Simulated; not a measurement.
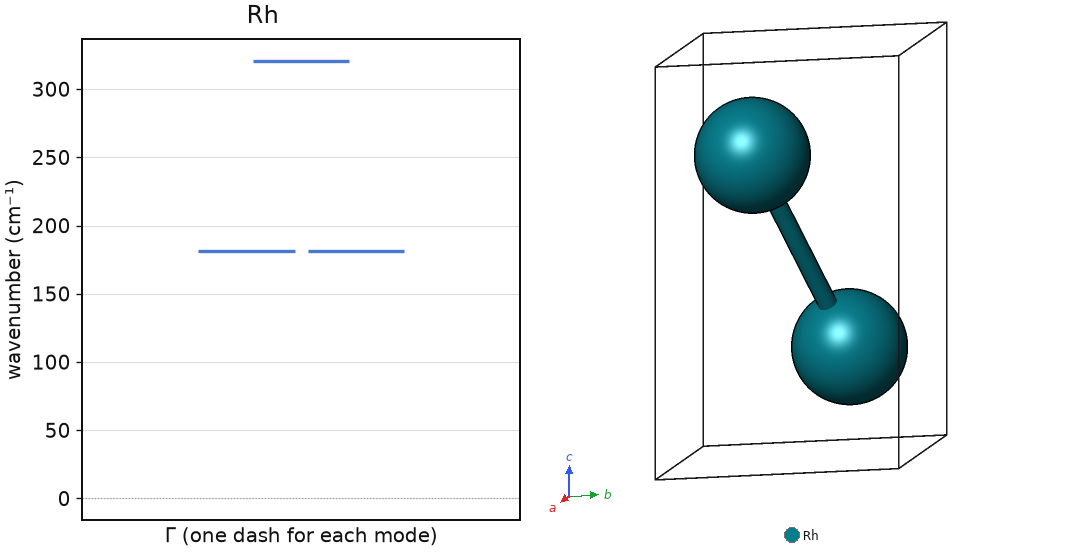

Zone-centre optical phonon frequencies (the three acoustic modes are left out) for Rh, space group P6_3/mmc (No. 194). The conventional cell is drawn beside the plot.

No frequency is imaginary, so the structure is stable to these displacements (zone-boundary modes weren't tested here). The highest mode lies at 320.9 cm⁻¹. The optical modes lie at 181.4 (×2), 320.9 cm⁻¹.

Method: harmonic phonon frequencies at the zone centre with atoms at rest in the given cell, without the long-range term of polar modes, the three translations left out, imaginary frequencies are negative; plane waves with PAW datasets, Γ-centred k mesh. Level: LDA, no spin polarisation.

wave cutoff 420 eV; k mesh 18×18×10; occupations Fermi–Dirac; smearing width 0.15 eV; pressure 35 GPa; phonon method linear response.

The given structure:
```cif
data_structure
_symmetry_space_group_name_H-M 'P 1'
_symmetry_Int_Tables_number 1
_cell_length_a 2.5909
_cell_length_b 2.5909
_cell_length_c 4.1863
_cell_angle_alpha 90.000
_cell_angle_beta 90.000
_cell_angle_gamma 120.000
_cell_volume 24.34
loop_
_atom_site_label
_atom_site_type_symbol
_atom_site_fract_x
_atom_site_fract_y
_atom_site_fract_z
_atom_site_occupancy
Rh1 Rh 0.66667 0.33333 0.75000 1
Rh2 Rh 0.33333 0.66667 0.25000 1
```

Note: metal sensitive to the k mesh.

Run time: the LDA phonon run behind this needed 33 s on one thread of Intel Xeon 6975P-C (Granite Rapids), with a peak memory of 1.1 GiB. Command: `dft run input.yaml --threads 1 --pin off --max-ram 3072MiB --backend cpu --events-out ev --progress --plain --runs-dir out`. The host was shared with other jobs. The program was a development build.
